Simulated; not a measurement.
Geometry relaxation, with input and output: Ga6H4N6Cl (part 1 of 4)

- system: Ga6H4N6Cl (slab, 34 atoms in the cell)
- method: DFT PBE+D3(BJ), scalar-relativistic, plane waves, PAW, no spin polarisation

The structure derives from an entry of the Crystallography Open Database. The input holds or restrains some coordinates. Forces given for the steps count only the free coordinates. It belongs to a series of runs on one base structure; here: 1 Cl2 a cell, flat, over a bridge H-H site.

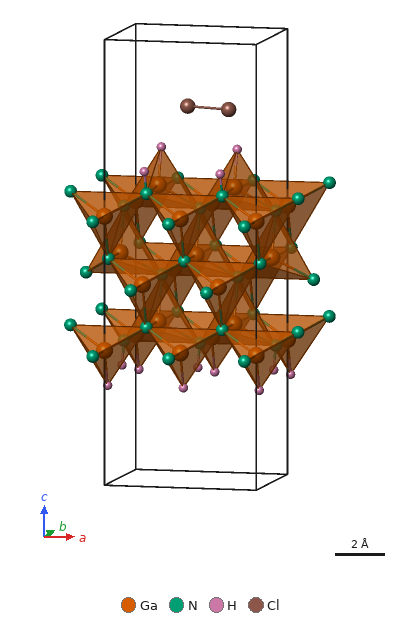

*The starting structure (polyhedral view of the cell of the calculation, with the vacuum cut short, seen slightly off an axis; polyhedra are completed across the faces of the cell). An atom can appear more than once, as a periodic image.*

### Key numbers

```json
{"quantity": "outcome", "value": "converged under the restraints of the input"}
{"quantity": "electrons treated", "value": "238"}
{"quantity": "free energy", "value": "−52306.3873 eV"}
{"quantity": "work function, top face", "value": "6.08 eV"}
{"quantity": "work function, bottom face", "value": "4.87 eV"}
{"quantity": "Fermi energy", "value": "0.110 eV"}
{"quantity": "gap on the k-point mesh", "value": "2.42 eV"}
{"quantity": "final volume", "value": "911.96 Å³"}
{"quantity": "work function (upper face)", "value": "6.08 eV"}
{"quantity": "largest force (length of the vector) at the end, held atoms and coordinates included", "value": "1.117 eV/Å"}
{"quantity": "hardware", "value": "4 threads of Arm Neoverse V2, 24 GiB of memory available, shared host"}
{"quantity": "wall time", "value": "7.7 min (CPU time 30 min)"}
{"quantity": "peak memory", "value": "2.8 GiB"}
```

### Notes

Warnings of the run: the exchange-correlation potential is rough where the density is thin.

### The input
```yaml
crystal:
  lattice:
    - [6.3931260411, 0.0, 0.0]
    - [0.0, 5.20857103, 0.0]
    - [0.0, 0.0, 27.3869746615]
  atoms:
    - { symbol: Ga, position: [0.5, 0.0008110332, 0.3455583735] }
    - { symbol: Ga, position: [0.0, 0.0008110332, 0.3455583735] }
    - { symbol: "N", position: [0.5, 0.6241889668, 0.3455583735] }
    - { symbol: "N", position: [0.0, 0.6241889668, 0.3455583735] }
    - { symbol: Ga, position: [0.75, 0.5008110332, 0.3792520645] }
    - { symbol: Ga, position: [0.25, 0.5008110332, 0.3792520645] }
    - { symbol: "N", position: [0.75, 0.1241889668, 0.3792520645] }
    - { symbol: "N", position: [0.25, 0.1241889668, 0.3792520645] }
    - { symbol: Ga, position: [0.75, 0.0008110332, 0.4466394464] }
    - { symbol: Ga, position: [0.25, 0.0008110332, 0.4466394464] }
    - { symbol: "N", position: [0.75, 0.6241889668, 0.4466394464] }
    - { symbol: "N", position: [0.25, 0.6241889668, 0.4466394464] }
    - { symbol: Ga, position: [0.0, 0.500233007, 0.481008886] }
    - { symbol: Ga, position: [0.5, 0.500233007, 0.481008886] }
    - { symbol: "N", position: [0.0, 0.1236829348, 0.4809299855] }
    - { symbol: "N", position: [0.5, 0.1236829348, 0.4809299855] }
    - { symbol: Ga, position: [0.0, -0.0031176471, 0.5474816714] }
    - { symbol: Ga, position: [0.5, -0.0031176471, 0.5474816714] }
    - { symbol: "N", position: [0.0, 0.6231023096, 0.5481272452] }
    - { symbol: "N", position: [0.5, 0.6231023096, 0.5481272452] }
    - { symbol: Ga, position: [0.25, 0.5111328719, 0.5847007109] }
    - { symbol: Ga, position: [0.75, 0.5111328719, 0.5847007109] }
    - { symbol: "N", position: [0.25, 0.1298430092, 0.5802171962] }
    - { symbol: "N", position: [0.75, 0.1298430092, 0.5802171962] }
    - { symbol: H, position: [0.5, 0.0972892933, 0.2908485138] }
    - { symbol: H, position: [0.0, 0.0972892933, 0.2908485138] }
    - { symbol: H, position: [0.5, 0.5572659375, 0.3104077063] }
    - { symbol: H, position: [0.0, 0.5572659375, 0.3104077063] }
    - { symbol: H, position: [0.25, 0.6035089675, 0.6392681695] }
    - { symbol: H, position: [0.75, 0.6035089675, 0.6392681695] }
    - { symbol: H, position: [0.25, 0.0594108363, 0.6152017579] }
    - { symbol: H, position: [0.75, 0.0594108363, 0.6152017579] }
    - { symbol: Cl, position: [0.75, 0.3314599019, 0.7057231183] }
    - { symbol: Cl, position: [0.4543266838, 0.4557871253, 0.7057231183] }
basis:
  ecutwfc: 420
kpoints:
  mp_grid: { grid: [3, 3, 1] }
hamiltonian:
  xc: pbe
  dispersion: d3bj
scf:
  occupations: { method: gaussian, width: 0.05 }
output:
  forces: true
  eigenvalues: true
  write_density: true
  write_potential: true
  elf: true
  volumetric_format: npy
relax:
  adjacent_minimum: "off"
  f_tol: 0.04
  max_steps: 100
  constraints: [{ sites: [0, 1, 2, 3, 4, 5, 6, 7, 8, 9, 10, 11] }]
efield:
  axis: 3
  dipole_correction: true
  ramp_width: 0.04
```

Launch command:
```bash
dft run input.yaml --threads 4 --pin off --max-ram 10240MiB --backend cpu --events-out ev --progress --plain --runs-dir out
```

### Output
```
Engine: dft, aarch64-unknown-linux-gnu
Pseudopotentials: kind: paw
Pseudopotential: Ga, paw, valence charge 13, recommended cutoff 420 eV (normal), Ga.paw
Pseudopotential: N, paw, valence charge 5, recommended cutoff 420 eV (normal), N.paw
Pseudopotential: H, paw, valence charge 1, recommended cutoff 420 eV (normal), H.paw
Pseudopotential: Cl, paw, valence charge 7, recommended cutoff 420 eV (normal), Cl.paw
Functional definition: PBE
  parameter kappa = 0.804
  parameter beta = 0.06672455060314922
  exchange = pbe_x(kappa = kappa, mu = beta*pi^2/3)
  correlation = pbe_c(beta = beta)
Crystal: 34 atoms, lattice volume = 911.960 Å³
Basis set: ecut = 420 eV, 17859 PW (Γ), exchange–correlation on 90×72×384 points (8 copies of the dense FFT grid, shifted against one another)
Bands: 153, of which v1, the nominal top of the filled ones, is band 119 counted from 1 (118 counted from 0)
Symmetry: 1 space group operations
Space group: P1 (ITA 1), of the structure as read, at distance tolerance 9.7e-5 Å
k-points: 5 of 9 (time reversal used)
Non-local potential: Ga, projectors of the file, l = 0: 2, l = 1: 2, l = 2: 3, l = 3: 1
Non-local potential: N, projectors of the file, l = 0: 2, l = 1: 2, l = 2: 1
Non-local potential: H, projectors of the file, l = 0: 2, l = 1: 1
Non-local potential: Cl, projectors of the file, l = 0: 2, l = 1: 2, l = 2: 2
PAW form: soft (Blöchl's): semilocal exchange-correlation on the pseudo side does not see the compensation charge
PAW one-centre angular grid: Ga, 590 points (default); XC on 64 Gauss nodes
PAW one-centre angular grid: N, 110 points (default); XC on 64 Gauss nodes
PAW one-centre angular grid: H, 110 points (default); XC on 64 Gauss nodes
PAW one-centre angular grid: Cl, 110 points (default); XC on 64 Gauss nodes
Initial density: superposition of atomic densities (neutral atoms: chi_scale 0, normalization atom), corrected by the library's trained network
Initial wavefunctions: pseudopotential atomic-orbital guess
Functional: x = pbe(κ = 0.804, μ = 0.2195149727645171), c = pbe(β = 0.06672455060314922)
SCF iter   1: F=—  HF=-52305.837026 eV  |F-HF|=—  |Δ(HF+E_count)|=         —  Δρ=1.84e-3  dr2=1.02e-1  ethr=1.77e-3  p=-0.137 e·Å  D=-2.72e-2 V/Å  ΔV_dip=0.74 eV  dr2_dipole=3.93e-2  V_vac-E_F(+/−)=5.49/4.75 eV  ⟨swp⟩=6.4  Hψ=3088  notcnv=0  defer=127
efield: sawtooth ramp at fractional position 0.9783 (placed from the atoms, in the widest stretch of the axis that holds none; the zero of the levels goes with the place), width 0.0400; the density the first Hamiltonian is built on has a dipole p = -0.137 e·Å; the dipole correction subtracts the counter field D = -2.72e-2 V/Å, which shifts the + side's vacuum level by +0.74 eV against the − side's; the planar-averaged density in the ramp window peaks in size at 6.8e-6 e/Å³
preconditioner: auto → Resta (q_TF=auto, 2.181 Å⁻¹)  ε∞=2.4  [insulator: Δε(μ)=2.124 eV  Ē_g=16.044 eV  σ=0.050 eV  W_gap=1.00  n_scr=152 (ndim 8)  ℏωp=19.0 eV  f_vac=0.568  D(μ)=0.00/eV (n_scr^D=0)  ε∞_Penn≈2.4  vacuum switching on, ρ_ref=1.9e-2 e/Å³]
SCF iter   2: F=—  HF=-52305.809339 eV  |F-HF|=—  |Δ(HF+E_count)|=   2.77e-2  Δρ=1.14e-3  dr2=1.46e-2  ethr=4.27e-5  p=0.024 e·Å  D=4.86e-3 V/Å  ΔV_dip=-0.13 eV  dr2_dipole=9.94e-5  V_vac-E_F(+/−)=5.22/5.35 eV  ⟨swp⟩=2.4  Hψ=1507  notcnv=0  defer=140
SCF iter   3: F=—  HF=-52305.807636 eV  |F-HF|=—  |Δ(HF+E_count)|=   1.70e-3  Δρ=5.19e-4  dr2=2.84e-3  ethr=6.13e-6  p=0.023 e·Å  D=4.57e-3 V/Å  ΔV_dip=-0.13 eV  dr2_dipole=8.13e-5  V_vac-E_F(+/−)=5.22/5.34 eV  ⟨swp⟩=2.0  Hψ=1165  notcnv=0  defer=140
SCF iter   4: F=—  HF=-52305.808106 eV  |F-HF|=—  |Δ(HF+E_count)|=   4.70e-4  Δρ=2.46e-4  dr2=5.73e-4  ethr=1.19e-6  p=0.033 e·Å  D=6.58e-3 V/Å  ΔV_dip=-0.18 eV  dr2_dipole=5.37e-6  V_vac-E_F(+/−)=5.21/5.39 eV  ⟨swp⟩=2.0  Hψ=1370  notcnv=0  defer=140
SCF iter   5: F=—  HF=-52305.808080 eV  |F-HF|=—  |Δ(HF+E_count)|=   2.63e-5  Δρ=7.75e-5  dr2=6.01e-5  ethr=2.41e-7  p=0.034 e·Å  D=6.66e-3 V/Å  ΔV_dip=-0.18 eV  dr2_dipole=2.82e-6  V_vac-E_F(+/−)=5.21/5.39 eV  ⟨swp⟩=2.0  Hψ=1215  notcnv=0  defer=140
SCF iter   6: F=-52305.808085 eV  HF=-52305.808085 eV  |F-HF|=5.15e-7  |Δ(HF+E_count)|=   5.54e-6  Δρ=2.51e-5  dr2=5.54e-6  ethr=1.68e-8  p=0.032 e·Å  D=6.36e-3 V/Å  ΔV_dip=-0.17 eV  dr2_dipole=2.95e-8  V_vac-E_F(+/−)=5.21/5.39 eV  ⟨swp⟩=30.4  Hψ=9425  notcnv=0
SCF 1 converged in 6 iterations: F = -52305.808085 eV  dr2 = 5.54e-6
  greatest PAW one-centre occupation: 0.995 electrons in one spin orbital (limit 2), on the Ga atom at site 4 (counted from 0), in its partial waves of l = 2
relax step   1: F+E_penalty+E_count = -52305.80808481 eV  Δ(F+E_penalty+E_count) = +0.000e0 eV  max|allowed force component| = 9.450e-1 eV/Å  Δτ_max = 0.0000 Å  (6 SCF iters, dr2 threshold 4.00e-5 eV, accepted)
Initial density: handed on by an earlier stage of this run
Initial wavefunctions: those handed on with the density
iter 1 solved again at ethr=4.55e-5 eV; its pass at ethr=3.10e-3 eV (dr2=1.08e-1 eV) is discarded
SCF iter   1: F=—  HF=-52306.051974 eV  |F-HF|=—  |Δ(HF+E_count)|=         —  Δρ=5.38e-3  dr2=1.08e-1  ethr=4.55e-5  p=0.032 e·Å  D=6.36e-3 V/Å  ΔV_dip=-0.17 eV  dr2_dipole=6.92e-5  V_vac-E_F(+/−)=5.25/5.42 eV  ⟨swp⟩=2.0  Hψ=2700  notcnv=0  defer=141
efield: sawtooth ramp at fractional position 0.9783 (handed on by an earlier solve), width 0.0400; the density the first Hamiltonian is built on has a dipole p = 0.032 e·Å; the dipole correction subtracts the counter field D = 6.36e-3 V/Å, which shifts the + side's vacuum level by -0.17 eV against the − side's; the planar-averaged density in the ramp window peaks in size at 3.6e-6 e/Å³
preconditioner: auto → Resta (q_TF=auto, 2.181 Å⁻¹)  ε∞=2.4  [insulator: Δε(μ)=1.350 eV  Ē_g=15.986 eV  σ=0.050 eV  W_gap=1.00  n_scr=152 (ndim 8)  ℏωp=19.0 eV  f_vac=0.568  D(μ)=0.00/eV (n_scr^D=0)  ε∞_Penn≈2.4  vacuum switching on, ρ_ref=1.9e-2 e/Å³]
SCF iter   2: F=—  HF=-52306.029389 eV  |F-HF|=—  |Δ(HF+E_count)|=   2.26e-2  Δρ=2.57e-3  dr2=2.29e-2  ethr=4.55e-5  p=0.027 e·Å  D=5.30e-3 V/Å  ΔV_dip=-0.15 eV  dr2_dipole=4.03e-5  V_vac-E_F(+/−)=5.26/5.41 eV  ⟨swp⟩=2.0  Hψ=1223  notcnv=0  defer=141
SCF iter   3: F=—  HF=-52306.026500 eV  |F-HF|=—  |Δ(HF+E_count)|=   2.89e-3  Δρ=4.21e-4  dr2=1.33e-3  ethr=9.60e-6  p=0.015 e·Å  D=2.91e-3 V/Å  ΔV_dip=-0.08 eV  dr2_dipole=1.64e-6  V_vac-E_F(+/−)=5.31/5.39 eV  ⟨swp⟩=2.0  Hψ=1223  notcnv=0  defer=141
SCF iter   4: F=—  HF=-52306.026482 eV  |F-HF|=—  |Δ(HF+E_count)|=   1.84e-5  Δρ=2.33e-4  dr2=5.58e-4  ethr=5.58e-7  p=0.016 e·Å  D=3.24e-3 V/Å  ΔV_dip=-0.09 eV  dr2_dipole=3.36e-7  V_vac-E_F(+/−)=5.31/5.39 eV  ⟨swp⟩=2.0  Hψ=1300  notcnv=0  defer=141
SCF iter   5: F=—  HF=-52306.026381 eV  |F-HF|=—  |Δ(HF+E_count)|=   1.00e-4  Δρ=4.53e-5  dr2=1.47e-5  ethr=2.35e-7  p=0.016 e·Å  D=3.21e-3 V/Å  ΔV_dip=-0.09 eV  dr2_dipole=1.29e-8  V_vac-E_F(+/−)=5.31/5.39 eV  ⟨swp⟩=2.0  Hψ=1232  notcnv=0  defer=141
SCF iter   6: F=-52306.026385 eV  HF=-52306.026387 eV  |F-HF|=1.22e-6  |Δ(HF+E_count)|=   5.49e-6  Δρ=1.82e-5  dr2=2.96e-6  ethr=6.17e-9  p=0.016 e·Å  D=3.19e-3 V/Å  ΔV_dip=-0.09 eV  dr2_dipole=4.11e-9  V_vac-E_F(+/−)=5.31/5.39 eV  ⟨swp⟩=25.0  Hψ=8810  notcnv=0
SCF 2 converged in 6 iterations: F = -52306.026385 eV  dr2 = 2.96e-6
relax step   2: F+E_penalty+E_count = -52306.02638539 eV  Δ(F+E_penalty+E_count) = -2.183e-1 eV  max|allowed force component| = 4.540e-1 eV/Å  Δτ_max = 0.1948 Å  (6 SCF iters, dr2 threshold 5.58e-5 eV, accepted)
[... from here on the SCF iterations and repeated set-up lines of each step are left out, up to the last step ...]
SCF 3 converged in 6 iterations: F = -52306.120282 eV  dr2 = 3.55e-6
relax step   3: F+E_penalty+E_count = -52306.12028164 eV  Δ(F+E_penalty+E_count) = -9.390e-2 eV  max|allowed force component| = 2.492e-1 eV/Å  Δτ_max = 0.1947 Å  (6 SCF iters, dr2 threshold 1.29e-5 eV, accepted)
SCF 4 converged in 6 iterations: F = -52306.172568 eV  dr2 = 6.43e-6
relax step   4: F+E_penalty+E_count = -52306.17256844 eV  Δ(F+E_penalty+E_count) = -5.229e-2 eV  max|allowed force component| = 2.873e-1 eV/Å  Δτ_max = 0.1941 Å  (6 SCF iters, dr2 threshold 1.43e-5 eV, accepted)
SCF 5 converged in 5 iterations: F = -52306.211277 eV  dr2 = 1.45e-5
relax step   5: F+E_penalty+E_count = -52306.21127670 eV  Δ(F+E_penalty+E_count) = -3.871e-2 eV  max|allowed force component| = 2.808e-1 eV/Å  Δτ_max = 0.1943 Å  (5 SCF iters, dr2 threshold 2.49e-5 eV, accepted)
SCF 6 converged in 5 iterations: F = -52306.244514 eV  dr2 = 1.31e-5
relax step   6: F+E_penalty+E_count = -52306.24451410 eV  Δ(F+E_penalty+E_count) = -3.324e-2 eV  max|allowed force component| = 2.276e-1 eV/Å  Δτ_max = 0.1946 Å  (5 SCF iters, dr2 threshold 7.53e-5 eV, accepted)
SCF 7 converged in 5 iterations: F = -52306.274426 eV  dr2 = 1.26e-5
relax step   7: F+E_penalty+E_count = -52306.27442601 eV  Δ(F+E_penalty+E_count) = -2.991e-2 eV  max|allowed force component| = 1.583e-1 eV/Å  Δτ_max = 0.1929 Å  (5 SCF iters, dr2 threshold 3.40e-5 eV, accepted)
SCF 8 converged in 6 iterations: F = -52306.308527 eV  dr2 = 5.57e-6
relax step   8: F+E_penalty+E_count = -52306.30852740 eV  Δ(F+E_penalty+E_count) = -3.410e-2 eV  max|allowed force component| = 1.407e-1 eV/Å  Δτ_max = 0.1947 Å  (6 SCF iters, dr2 threshold 1.21e-5 eV, accepted)
SCF 9 converged in 7 iterations: F = -52306.345769 eV  dr2 = 5.80e-7
relax step   9: F+E_penalty+E_count = -52306.34576935 eV  Δ(F+E_penalty+E_count) = -3.724e-2 eV  max|allowed force component| = 1.708e-1 eV/Å  Δτ_max = 0.1949 Å  (7 SCF iters, dr2 threshold 9.58e-6 eV, accepted)
SCF 10 converged in 6 iterations: F = -52306.374132 eV  dr2 = 6.34e-6
relax step  10: F+E_penalty+E_count = -52306.37413173 eV  Δ(F+E_penalty+E_count) = -2.836e-2 eV  max|allowed force component| = 1.445e-1 eV/Å  Δτ_max = 0.1948 Å  (6 SCF iters, dr2 threshold 2.30e-5 eV, accepted)
SCF 11 converged in 6 iterations: F = -52306.383620 eV  dr2 = 5.78e-6
relax step  11: F+E_penalty+E_count = -52306.38362006 eV  Δ(F+E_penalty+E_count) = -9.488e-3 eV  max|allowed force component| = 9.513e-2 eV/Å  Δτ_max = 0.1941 Å  (6 SCF iters, dr2 threshold 1.49e-5 eV, accepted)
SCF 12 converged in 7 iterations: F = -52306.385452 eV  dr2 = 6.40e-8
relax step  12: F+E_penalty+E_count = -52306.38545225 eV  Δ(F+E_penalty+E_count) = -1.832e-3 eV  max|allowed force component| = 7.765e-2 eV/Å  Δτ_max = 0.0886 Å  (7 SCF iters, dr2 threshold 3.92e-6 eV, accepted)
SCF 13 converged in 7 iterations: F = -52306.385136 eV  dr2 = 7.70e-8
relax step  13: F+E_penalty+E_count = -52306.38513590 eV  Δ(F+E_penalty+E_count) = +3.164e-4 eV  max|allowed force component| = 1.201e-1 eV/Å  Δτ_max = 0.0663 Å  (7 SCF iters, dr2 threshold 2.61e-6 eV, rejected (line search))
SCF iter   1: F=—  HF=-52306.389855 eV  |F-HF|=—  |Δ(HF+E_count)|=         —  Δρ=1.36e-3  dr2=1.30e-2  ethr=4.30e-5  p=-0.205 e·Å  D=-4.06e-2 V/Å  ΔV_dip=1.11 eV  dr2_dipole=9.98e-4  V_vac-E_F(+/−)=6.02/4.91 eV  ⟨swp⟩=3.0  Hψ=1554  notcnv=0  defer=142
efield: sawtooth ramp at fractional position 0.9783 (handed on by an earlier solve), width 0.0400; the density the first Hamiltonian is built on has a dipole p = -0.205 e·Å; the dipole correction subtracts the counter field D = -4.06e-2 V/Å, which shifts the + side's vacuum level by +1.11 eV against the − side's; the planar-averaged density in the ramp window peaks in size at 3.9e-6 e/Å³
preconditioner: auto → Resta (q_TF=auto, 2.181 Å⁻¹)  ε∞=2.4  [insulator: Δε(μ)=2.355 eV  Ē_g=16.133 eV  σ=0.050 eV  W_gap=1.00  n_scr=152 (ndim 8)  ℏωp=19.0 eV  f_vac=0.569  D(μ)=0.00/eV (n_scr^D=0)  ε∞_Penn≈2.4  vacuum switching on, ρ_ref=1.9e-2 e/Å³]
SCF iter   2: F=—  HF=-52306.387636 eV  |F-HF|=—  |Δ(HF+E_count)|=   2.22e-3  Δρ=6.67e-4  dr2=3.37e-3  ethr=5.46e-6  p=-0.233 e·Å  D=-4.63e-2 V/Å  ΔV_dip=1.27 eV  dr2_dipole=2.86e-4  V_vac-E_F(+/−)=6.12/4.85 eV  ⟨swp⟩=2.0  Hψ=1057  notcnv=0  defer=142
SCF iter   3: F=—  HF=-52306.387152 eV  |F-HF|=—  |Δ(HF+E_count)|=   4.85e-4  Δρ=3.68e-4  dr2=8.59e-4  ethr=1.42e-6  p=-0.219 e·Å  D=-4.35e-2 V/Å  ΔV_dip=1.19 eV  dr2_dipole=5.14e-5  V_vac-E_F(+/−)=6.07/4.88 eV  ⟨swp⟩=2.0  Hψ=1215  notcnv=0  defer=142
SCF iter   4: F=—  HF=-52306.387029 eV  |F-HF|=—  |Δ(HF+E_count)|=   1.23e-4  Δρ=4.99e-5  dr2=1.88e-5  ethr=3.61e-7  p=-0.223 e·Å  D=-4.42e-2 V/Å  ΔV_dip=1.21 eV  dr2_dipole=1.98e-9  V_vac-E_F(+/−)=6.08/4.87 eV  ⟨swp⟩=2.0  Hψ=1142  notcnv=0  defer=142
SCF iter   5: F=—  HF=-52306.387288 eV  |F-HF|=—  |Δ(HF+E_count)|=   2.59e-4  Δρ=2.31e-5  dr2=4.35e-6  ethr=7.91e-9  p=-0.223 e·Å  D=-4.43e-2 V/Å  ΔV_dip=1.21 eV  dr2_dipole=1.61e-8  V_vac-E_F(+/−)=6.08/4.87 eV  ⟨swp⟩=2.2  Hψ=1219  notcnv=0  defer=142
SCF iter   6: F=—  HF=-52306.387288 eV  |F-HF|=—  |Δ(HF+E_count)|=   1.82e-7  Δρ=8.52e-6  dr2=4.78e-7  ethr=1.83e-9  p=-0.223 e·Å  D=-4.42e-2 V/Å  ΔV_dip=1.21 eV  dr2_dipole=1.88e-10  V_vac-E_F(+/−)=6.08/4.87 eV  ⟨swp⟩=2.2  Hψ=1196  notcnv=0  defer=142
SCF iter   7: F=-52306.387288 eV  HF=-52306.387288 eV  |F-HF|=8.19e-9  |Δ(HF+E_count)|=   2.10e-7  Δρ=2.53e-6  dr2=4.56e-8  ethr=4.20e-11  p=-0.223 e·Å  D=-4.42e-2 V/Å  ΔV_dip=1.21 eV  dr2_dipole=2.96e-10  V_vac-E_F(+/−)=6.08/4.87 eV  ⟨swp⟩=20.8  Hψ=7103  notcnv=0
SCF 14 converged in 7 iterations: F = -52306.387288 eV  dr2 = 4.56e-8
relax step  14: F+E_penalty+E_count = -52306.38728839 eV  Δ(F+E_penalty+E_count) = -1.836e-3 eV  max|allowed force component| = 1.393e-2 eV/Å  Δτ_max = 0.0318 Å  (7 SCF iters, accepted)
```

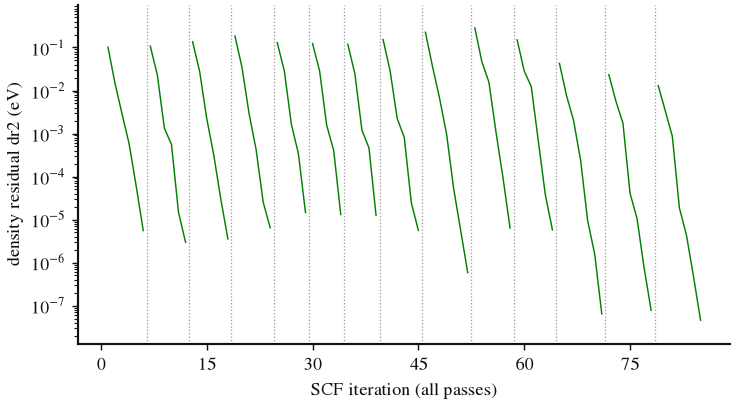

*Convergence of the self-consistent field: density residual dr2 against the SCF iteration. The dotted lines part the SCF passes of the relaxation: geometry steps, rejected trials and re-solves on a re-selected basis.*

The 14 passes take 5 to 7 iterations each, 85 in all.
